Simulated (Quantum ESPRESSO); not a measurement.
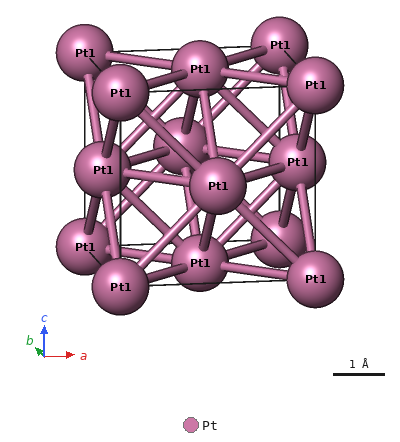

**Figure 1.** The structure as given in the input (ball-and-stick view of the cell 4 times as large as that of the calculation, set on its symmetry axes, seen slightly off an axis; atoms are numbered from 1 in the order of the input). Near neighbours in the crystal (not all of them lie inside the picture): Pt has 12 Pt at 2.77 Å.

## Electronic-structure run of Pt (part 1 of 2)

Pt (Fm-3m, 1 atom in the cell), computed with Kohn-Sham DFT of a periodic cell, PBEsol, PseudoDojo 0.4.1 SR PBEsol standard, no spin polarisation (Quantum ESPRESSO 7.5).

The structure derives from an entry of the Crystallography Open Database.

Output
```
This program is part of the open-source Quantum ESPRESSO suite
     for quantum simulation of materials; please cite
         "P. Giannozzi et al., J. Phys.:Condens. Matter 21 395502 (2009);
         "P. Giannozzi et al., J. Phys.:Condens. Matter 29 465901 (2017);
         "P. Giannozzi et al., J. Chem. Phys. 152 154105 (2020);
          URL
     in publications or presentations arising from this work. More details at

     Message from routine setup:
     using ibrav=0 with symmetry is DISCOURAGED, use correct ibrav instead

     K-points division:     npool     =       2
     Subspace diagonalization in iterative solution of the eigenvalue problem:
     a serial algorithm will be used

     G-vector sticks info
     --------------------
     sticks:   dense  smooth     PW     G-vecs:    dense   smooth      PW
     Sum         649     649    199                10657    10657    1837

     Using Slab Decomposition

     bravais-lattice index     =            0
     lattice parameter (alat)  =       5.2405  a.u.
     unit-cell volume          =     101.7637 (a.u.)^3
     number of atoms/cell      =            1
     number of atomic types    =            1
     number of electrons       =        18.00
     number of Kohn-Sham states=           15
     kinetic-energy cutoff     =      84.0000  Ry
     charge density cutoff     =     336.0000  Ry
     scf convergence threshold =      2.0E-10
     mixing beta               =       0.5000
     number of iterations used =            8  plain     mixing
     Exchange-correlation= PBESOL
                           (   1   4  10   8   0   0   0)

     celldm(1)=   5.240459  celldm(2)=   0.000000  celldm(3)=   0.000000
     celldm(4)=   0.000000  celldm(5)=   0.000000  celldm(6)=   0.000000

     crystal axes: (cart. coord. in units of alat)
               a(1) = (   0.000000   0.707107   0.707107 )
               a(2) = (   0.707107   0.000000   0.707107 )
               a(3) = (   0.707107   0.707107   0.000000 )

     reciprocal axes: (cart. coord. in units 2 pi/alat)
               b(1) = ( -0.707107  0.707107  0.707107 )
               b(2) = (  0.707107 -0.707107  0.707107 )
               b(3) = (  0.707107  0.707107 -0.707107 )

     PseudoPot. # 1 for Pt read from file:
     Pt.upf
     Pseudo is Norm-conserving + core correction, Zval = 18.0
     Generated using ONCVPSP code by D. R. Hamann
     Using radial grid of 1358 points,  8 beta functions with:
                l(1) =   0
                l(2) =   0
                l(3) =   1
                l(4) =   1
                l(5) =   2
                l(6) =   2
                l(7) =   3
                l(8) =   3

     atomic species   valence    mass     pseudopotential
     Pt               18.00   195.08400     Pt( 1.00)

     48 Sym. Ops., with inversion, found

   Cartesian axes

     site n.     atom                  positions (alat units)
         1        Pt     tau(   1) = (   0.0000000   0.0000000   0.0000000  )

     number of k points=    72  Fermi-Dirac smearing, width (Ry)=  0.0037
                       cart. coord. in units 2pi/alat
        k(    1) = (   0.0000000   0.0000000   0.0000000), wk =   0.0011574
        k(    2) = (   0.0589256   0.0589256  -0.0589256), wk =   0.0092593
        k(    3) = (   0.1178511   0.1178511  -0.1178511), wk =   0.0092593
        k(    4) = (   0.1767767   0.1767767  -0.1767767), wk =   0.0092593
        k(    5) = (   0.2357023   0.2357023  -0.2357023), wk =   0.0092593
        k(    6) = (   0.2946278   0.2946278  -0.2946278), wk =   0.0092593
        k(    7) = (  -0.3535534  -0.3535534   0.3535534), wk =   0.0046296
        k(    8) = (   0.1178511   0.0000000  -0.0000000), wk =   0.0069444
        k(    9) = (   0.1767767   0.0589256  -0.0589256), wk =   0.0277778
        k(   10) = (   0.2357023   0.1178511  -0.1178511), wk =   0.0277778
        k(   11) = (   0.2946278   0.1767767  -0.1767767), wk =   0.0277778
        k(   12) = (   0.3535534   0.2357023  -0.2357023), wk =   0.0277778
        k(   13) = (  -0.2946278  -0.4124790   0.4124790), wk =   0.0277778
        k(   14) = (  -0.2357023  -0.3535534   0.3535534), wk =   0.0277778
        k(   15) = (  -0.1767767  -0.2946278   0.2946278), wk =   0.0277778
        k(   16) = (  -0.1178511  -0.2357023   0.2357023), wk =   0.0277778
        k(   17) = (  -0.0589256  -0.1767767   0.1767767), wk =   0.0277778
        k(   18) = (  -0.0000000  -0.1178511   0.1178511), wk =   0.0138889
        k(   19) = (   0.2357023   0.0000000  -0.0000000), wk =   0.0069444
        k(   20) = (   0.2946278   0.0589256  -0.0589256), wk =   0.0277778
        k(   21) = (   0.3535534   0.1178511  -0.1178511), wk =   0.0277778
        k(   22) = (   0.4124790   0.1767767  -0.1767767), wk =   0.0277778
        k(   23) = (  -0.2357023  -0.4714045   0.4714045), wk =   0.0277778
        k(   24) = (  -0.1767767  -0.4124790   0.4124790), wk =   0.0277778
        k(   25) = (  -0.1178511  -0.3535534   0.3535534), wk =   0.0277778
        k(   26) = (  -0.0589256  -0.2946278   0.2946278), wk =   0.0277778
        k(   27) = (   0.0000000  -0.2357023   0.2357023), wk =   0.0138889
        k(   28) = (   0.3535534   0.0000000   0.0000000), wk =   0.0069444
        k(   29) = (   0.4124790   0.0589256  -0.0589256), wk =   0.0277778
        k(   30) = (   0.4714045   0.1178511  -0.1178511), wk =   0.0277778
        k(   31) = (  -0.1767767  -0.5303301   0.5303301), wk =   0.0277778
        k(   32) = (  -0.1178511  -0.4714045   0.4714045), wk =   0.0277778
        k(   33) = (  -0.0589256  -0.4124790   0.4124790), wk =   0.0277778
        k(   34) = (   0.0000000  -0.3535534   0.3535534), wk =   0.0138889
        k(   35) = (   0.4714045   0.0000000  -0.0000000), wk =   0.0069444
        k(   36) = (   0.5303301   0.0589256  -0.0589256), wk =   0.0277778
        k(   37) = (  -0.1178511  -0.5892557   0.5892557), wk =   0.0277778
        k(   38) = (  -0.0589256  -0.5303301   0.5303301), wk =   0.0277778
        k(   39) = (  -0.0000000  -0.4714045   0.4714045), wk =   0.0138889
        k(   40) = (   0.5892557   0.0000000  -0.0000000), wk =   0.0069444
        k(   41) = (  -0.0589256  -0.6481812   0.6481812), wk =   0.0277778
        k(   42) = (   0.0000000  -0.5892557   0.5892557), wk =   0.0138889
        k(   43) = (  -0.7071068   0.0000000   0.0000000), wk =   0.0034722
        k(   44) = (   0.2357023   0.1178511   0.0000000), wk =   0.0277778
        k(   45) = (   0.2946278   0.1767767  -0.0589256), wk =   0.0555556
        k(   46) = (   0.3535534   0.2357023  -0.1178511), wk =   0.0555556
        k(   47) = (  -0.2946278  -0.4124790   0.5303301), wk =   0.0555556
        k(   48) = (  -0.2357023  -0.3535534   0.4714045), wk =   0.0277778
        k(   49) = (   0.3535534   0.1178511   0.0000000), wk =   0.0277778
        k(   50) = (   0.4124790   0.1767767  -0.0589256), wk =   0.0555556
        k(   51) = (  -0.2357023  -0.4714045   0.5892557), wk =   0.0555556
        k(   52) = (  -0.1767767  -0.4124790   0.5303301), wk =   0.0555556
        k(   53) = (  -0.1178511  -0.3535534   0.4714045), wk =   0.0555556
        k(   54) = (  -0.0589256  -0.2946278   0.4124790), wk =   0.0555556
        k(   55) = (   0.0000000  -0.2357023   0.3535534), wk =   0.0277778
        k(   56) = (   0.4714045   0.1178511  -0.0000000), wk =   0.0277778
        k(   57) = (  -0.1767767  -0.5303301   0.6481812), wk =   0.0555556
        k(   58) = (  -0.1178511  -0.4714045   0.5892557), wk =   0.0555556
        k(   59) = (  -0.0589256  -0.4124790   0.5303301), wk =   0.0555556
        k(   60) = (   0.0000000  -0.3535534   0.4714045), wk =   0.0277778
        k(   61) = (  -0.1178511  -0.5892557   0.7071068), wk =   0.0277778
        k(   62) = (  -0.0589256  -0.5303301   0.6481812), wk =   0.0555556
        k(   63) = (  -0.0000000  -0.4714045   0.5892557), wk =   0.0277778
        k(   64) = (  -0.7071068   0.1178511  -0.0000000), wk =   0.0138889
        k(   65) = (  -0.2357023  -0.4714045   0.7071068), wk =   0.0277778
        k(   66) = (  -0.1767767  -0.4124790   0.6481812), wk =   0.0555556
        k(   67) = (  -0.1178511  -0.3535534   0.5892557), wk =   0.0277778
        k(   68) = (  -0.1178511  -0.4714045   0.7071068), wk =   0.0277778
        k(   69) = (  -0.0589256  -0.4124790   0.6481812), wk =   0.0555556
        k(   70) = (   0.0000000  -0.3535534   0.5892557), wk =   0.0277778
        k(   71) = (  -0.7071068   0.2357023   0.0000000), wk =   0.0138889
        k(   72) = (  -0.7071068   0.3535534   0.0000000), wk =   0.0069444

     Dense  grid:    10657 G-vectors     FFT dimensions: (  32,  32,  32)

     Initial potential from superposition of free atoms

     starting charge      17.9999, renormalised to      18.0000
     Starting wfcs are   10 randomized atomic wfcs +    5 random wfcs

     Self-consistent Calculation

     iteration #  1     ecut=    84.00 Ry     beta= 0.50
     Davidson diagonalization with overlap
     ethr =  1.00E-02,  avg # of iterations =  4.4

     Threshold (ethr) on eigenvalues was too large:
     Diagonalizing with lowered threshold

     Davidson diagonalization with overlap
     ethr =  4.83E-04,  avg # of iterations =  1.2

     total energy              =    -261.09452965 Ry
     estimated scf accuracy    <       0.08616119 Ry

     iteration #  2     ecut=    84.00 Ry     beta= 0.50
     Davidson diagonalization with overlap
     ethr =  4.79E-04,  avg # of iterations =  2.0

     total energy              =    -261.11353795 Ry
     estimated scf accuracy    <       0.00297256 Ry

     iteration #  3     ecut=    84.00 Ry     beta= 0.50
     Davidson diagonalization with overlap
     ethr =  1.65E-05,  avg # of iterations =  2.9

     total energy              =    -261.11385080 Ry
     estimated scf accuracy    <       0.00041533 Ry

     iteration #  4     ecut=    84.00 Ry     beta= 0.50
     Davidson diagonalization with overlap
     ethr =  2.31E-06,  avg # of iterations =  2.4

     total energy              =    -261.11388324 Ry
     estimated scf accuracy    <       0.00000423 Ry

     iteration #  5     ecut=    84.00 Ry     beta= 0.50
     Davidson diagonalization with overlap
     ethr =  2.35E-08,  avg # of iterations =  2.0

     total energy              =    -261.11388440 Ry
     estimated scf accuracy    <       0.00000041 Ry

     iteration #  6     ecut=    84.00 Ry     beta= 0.50
     Davidson diagonalization with overlap
     ethr =  2.27E-09,  avg # of iterations =  1.1

     total energy              =    -261.11388441 Ry
     estimated scf accuracy    <       0.00000002 Ry

     iteration #  7     ecut=    84.00 Ry     beta= 0.50
     Davidson diagonalization with overlap
     ethr =  8.80E-11,  avg # of iterations =  2.1

     total energy              =    -261.11388441 Ry
     estimated scf accuracy    <          5.7E-09 Ry

     iteration #  8     ecut=    84.00 Ry     beta= 0.50
     Davidson diagonalization with overlap
     ethr =  3.15E-11,  avg # of iterations =  2.0

     End of self-consistent calculation

          k = 0.0000 0.0000 0.0000 (  1363 PWs)   bands (ev):

   -75.2720 -29.1434 -29.1434 -29.1434  13.0957  19.6017  19.6017  19.6017
    21.7872  21.7872  37.9673  42.9033  42.9033  42.9033  48.2228

          k = 0.0589 0.0589-0.0589 (  1327 PWs)   bands (ev):

   -75.2698 -29.1758 -29.1480 -29.1480  13.3744  19.4798  19.7101  19.7101
    21.7285  21.7285  38.3923  41.5832  43.3272  43.3272  49.5875

          k = 0.1179 0.1179-0.1179 (  1330 PWs)   bands (ev):

   -75.2637 -29.2640 -29.1607 -29.1607  14.1473  19.2351  19.9315  19.9315
    21.6799  21.6799  39.2269  39.3868  44.5057  44.5057  48.2142

          k = 0.1768 0.1768-0.1768 (  1332 PWs)   bands (ev):

   -75.2555 -29.3829 -29.1780 -29.1780  15.1531  19.2363  19.9802  19.9802
    21.9601  21.9601  36.6394  39.7022  45.9275  45.9275  46.7975

          k = 0.2357 0.2357-0.2357 (  1326 PWs)   bands (ev):

   -75.2473 -29.5004 -29.1953 -29.1953  15.8416  19.8042  19.8042  20.0713
    22.5891  22.5891  33.6710  38.7380  44.6726  44.6726  48.3191

          k = 0.2946 0.2946-0.2946 (  1326 PWs)   bands (ev):

   -75.2412 -29.5855 -29.2079 -29.2079  16.0190  19.6166  19.6166  21.7381
    23.2062  23.2062  30.7299  37.8426  42.9394  42.9394  50.7381

          k =-0.3536-0.3536 0.3536 (  1350 PWs)   bands (ev):

   -75.2390 -29.6164 -29.2125 -29.2125  16.0282  19.5428  19.5428  22.8408
    23.4626  23.4626  29.2105  37.5304  42.2911  42.2911  51.5738

          k = 0.1179 0.0000-0.0000 (  1331 PWs)   bands (ev):

   -75.2690 -29.1749 -29.1555 -29.1555  13.4682  19.3580  19.7950  19.7950
    21.5160  21.8860  38.5472  42.0047  42.9582  42.9582  50.3377

          k = 0.1768 0.0589-0.0589 (  1329 PWs)   bands (ev):

   -75.2643 -29.2405 -29.1705 -29.1643  14.0830  19.0903  20.0214  20.0369
    21.2872  21.9735  39.3972  40.2403  43.2652  43.9379  49.1244

          k = 0.2357 0.1179-0.1179 (  1338 PWs)   bands (ev):

   -75.2568 -29.3470 -29.1892 -29.1791  15.0514  18.9138  20.0433  20.1839
    21.4893  22.2296  37.7539  40.1106  43.7380  44.9047  47.4310

          k = 0.2946 0.1768-0.1768 (  1330 PWs)   bands (ev):

   -75.2485 -29.4623 -29.2064 -29.1989  15.9100  19.2929  19.7595  20.0815
    22.3159  22.7683  34.8137  39.4147  43.2610  44.8030  48.5905

          k = 0.3536 0.2357-0.2357 (  1320 PWs)   bands (ev):

   -75.2418 -29.5557 -29.2183 -29.2176  16.2190  19.4879  19.8808  20.4736
    23.3042  23.4850  31.6768  38.4286  42.2266  43.2600  49.8029

          k =-0.2946-0.4125 0.4125 (  1329 PWs)   bands (ev):

   -75.2383 -29.6031 -29.2320 -29.2199  16.2493  19.3639  19.7423  21.5402
    23.4789  24.6951  29.3372  37.9453  41.8296  41.9190  51.0544

          k =-0.2357-0.3536 0.3536 (  1325 PWs)   bands (ev):

   -75.2390 -29.5929 -29.2363 -29.2125  16.2550  19.4163  19.7406  21.3920
    23.1363  24.5416  29.9515  38.0390  41.3959  42.8043  50.2627

          k =-0.1768-0.2946 0.2946 (  1322 PWs)   bands (ev):

   -75.2438 -29.5276 -29.2298 -29.1976  16.1832  19.6038  19.8849  20.1540
    22.4238  23.6520  32.7332  38.6902  42.0228  44.8178  47.8062

          k =-0.1179-0.2357 0.2357 (  1327 PWs)   bands (ev):

   -75.2513 -29.4243 -29.2139 -29.1789  15.6868  19.1310  19.9012  20.1044
    21.6633  22.8112  35.8298  39.6891  43.2430  45.4409  47.6135

          k =-0.0589-0.1768 0.1768 (  1332 PWs)   bands (ev):

   -75.2595 -29.3106 -29.1920 -29.1616  14.7094  19.0109  20.0351  20.1342
    21.2907  22.1659  38.5038  39.9127  43.3572  45.9340  46.2374

          k =-0.0000-0.1179 0.1179 (  1327 PWs)   bands (ev):

   -75.2663 -29.2193 -29.1680 -29.1503  13.8225  19.2652  19.8673  19.9105
    21.4617  21.8690  39.0277  40.5235  42.9706  44.4588  49.0393

          k = 0.2357 0.0000-0.0000 (  1319 PWs)   bands (ev):

   -75.2610 -29.2599 -29.1884 -29.1884  14.5110  18.7448  20.3635  20.3635
    20.8612  22.1634  40.1187  41.0807  42.5036  42.5036  49.4309

          k = 0.2946 0.0589-0.0589 (  1325 PWs)   bands (ev):

   -75.2548 -29.3366 -29.2094 -29.2063  15.3303  18.4284  20.2039  20.6708
    21.2039  22.4118  39.2304  40.9882  41.9397  42.8778  47.0873

          k = 0.3536 0.1179-0.1179 (  1319 PWs)   bands (ev):

   -75.2473 -29.4337 -29.2291 -29.2280  16.2411  18.3996  19.7093  20.6926
    22.3324  22.8999  36.1864  40.3864  41.2658  43.2371  47.6509

          k = 0.4125 0.1768-0.1768 (  1322 PWs)   bands (ev):

   -75.2405 -29.5189 -29.2568 -29.2392  16.6996  18.9229  19.4610  20.5112
    23.3979  23.9235  32.7976  39.2849  40.6720  42.5256  49.8353

          k =-0.2357-0.4714 0.4714 (  1324 PWs)   bands (ev):

   -75.2363 -29.5695 -29.2824 -29.2400  16.7915  18.9460  20.1762  20.3206
    23.5245  25.8473  29.8177  38.5300  40.7475  41.1577  50.5052

          k =-0.1768-0.4125 0.4125 (  1317 PWs)   bands (ev):

   -75.2357 -29.5737 -29.2980 -29.2303  16.8500  18.9602  20.2314  20.4905
    23.1219  26.4033  29.3920  38.1512  40.2363  41.8657  50.0821

          k =-0.1179-0.3536 0.3536 (  1323 PWs)   bands (ev):

   -75.2390 -29.5322 -29.2976 -29.2127  16.8917  19.1558  19.8036  20.2915
    22.3400  25.1356  32.0425  38.2321  40.2408  43.9614  47.5109

          k =-0.0589-0.2946 0.2946 (  1328 PWs)   bands (ev):

   -75.2453 -29.4590 -29.2779 -29.1917  16.5943  18.8434  19.5776  20.5024
    21.4576  24.0076  35.0654  38.8285  41.1711  44.9120  46.6092

          k = 0.0000-0.2357 0.2357 (  1341 PWs)   bands (ev):

   -75.2528 -29.3779 -29.2392 -29.1730  15.6615  18.7343  19.9084  20.6111
    20.9222  22.9663  37.4203  39.8176  43.0483  43.0639  47.8688

          k = 0.3536 0.0000 0.0000 (  1331 PWs)   bands (ev):
```

Run time: the PBEsol band structure behind this took 16 s (wall time) on 2 MPI ranks of Intel Xeon Platinum 8488C (Sapphire Rapids). The host was shared, so the time is rough.
